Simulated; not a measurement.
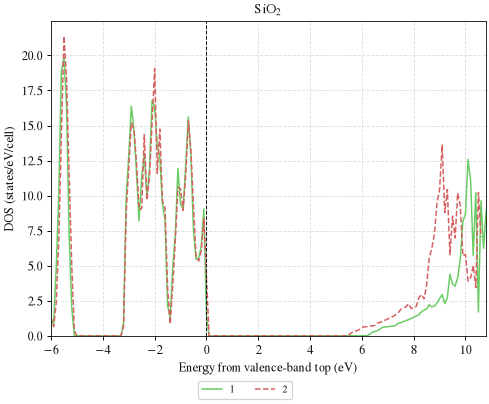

Total densities of states of SiO2, space group P6_322, 12 atoms in the cell (a = 5.069 Å, c = 8.558 Å (hexagonal axes)), by two methods on the same cell. Each is counted from its own valence-band top.

Which curve is which? The methods: r2SCAN, LDA.

Answer. 1 is r2SCAN; 2 is LDA. r2SCAN gives a gap of 6.20 eV and LDA gives a gap of 5.41 eV.

Settings. r2SCAN: built-in PAW, no spin polarisation, no spin-orbit coupling, 6×6×3 k mesh in the self-consistent step, 500 eV cutoff, Fermi-Dirac smearing of 0.05 eV. LDA: built-in PAW, no spin polarisation, no spin-orbit coupling, 6×6×3 k mesh in the self-consistent step, 420 eV cutoff, Fermi-Dirac smearing of 0.05 eV.

Gaps are the smallest over all k points computed. Odd divisions of the mesh miss points on the zone boundary, where band edges often lie, so the gap on the mesh can be too wide. The PAW data sets were made with another functional. LDA, GGA and most meta-GGA functionals understate gaps. The usual form of SiO2 is α-quartz.

Of two timed runs behind this (inputs of 12 atoms), the shorter took 20 s of wall time and the longer 34 s, on 4 threads of Arm Neoverse V1. Launch command: `dft run input.yaml --threads 4 --pin off --max-ram 11264MiB --backend cpu --events-out ev --progress --plain --runs-dir out`. The hosts were shared, and the program was a development build.
